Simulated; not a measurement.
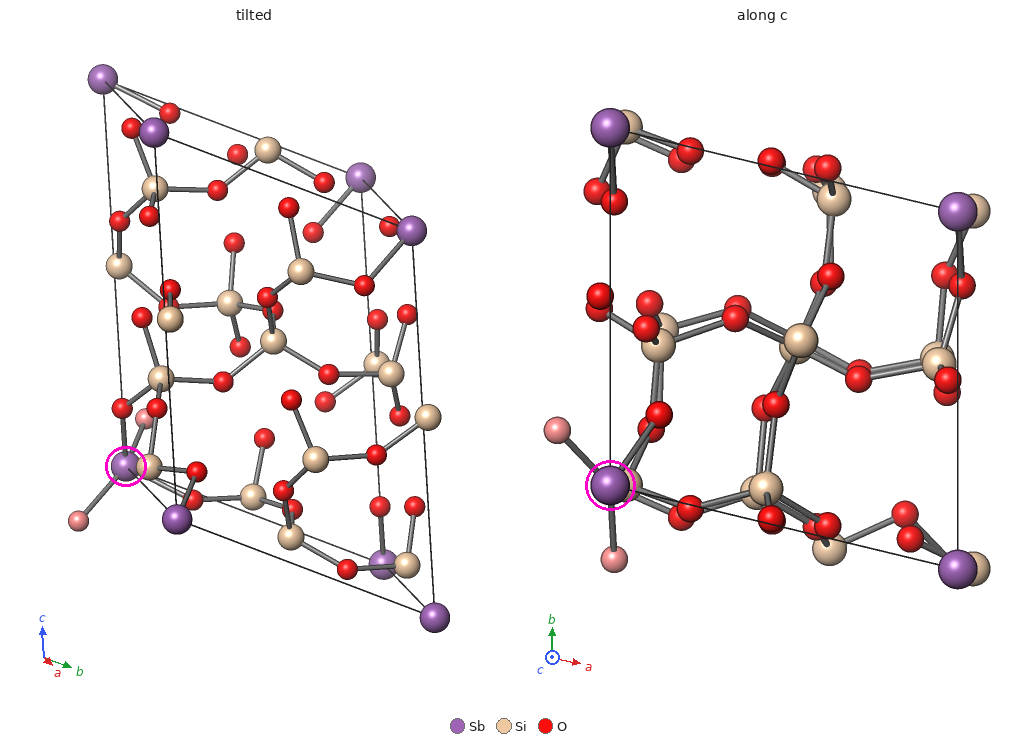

Shown here is a ball-and-stick view of the crystal, taken slightly off an axis and along the c axis. The wireframe shows the cell (the run's own, in a reduced setting). The neighbours of the ringed atom that lie outside the box are added in fainter colours.

Unit-cell dimensions: a = 7.309 Å, b = 7.309 Å, c = 9.833 Å, α = 109.65°, β = 109.65°, γ = 95.46°.

Contacts drawn as bonds: O–Sb up to 2.67 Å, O–Si up to 2.05 Å (cut-off distances).

The composition is Si11SbO24.

> How is Si coordinated?

Four O in a tetrahedral arrangement at about 1.6 Å.

> Look at the ringed atom: what is it and what does it bond to?

It is the only antimony atom in the cell, bonded to four O at about 1.9 to 2.0 Å.

> Describe the bonded network.

The bonds build a three-dimensional framework.

Provenance: a measured structure from the Crystallography Open Database, repeated into a supercell with a point defect put in. The atoms were relaxed in a fixed cell with DFT, PBE, plane-wave PAW, scalar-relativistic.

Timing: a run of the calculation behind this (36 atoms in its input) took 20 min (wall time) on 4 threads of Arm Neoverse V1, with a peak memory of 3 GiB. The host was shared with other jobs. The program was a development build.
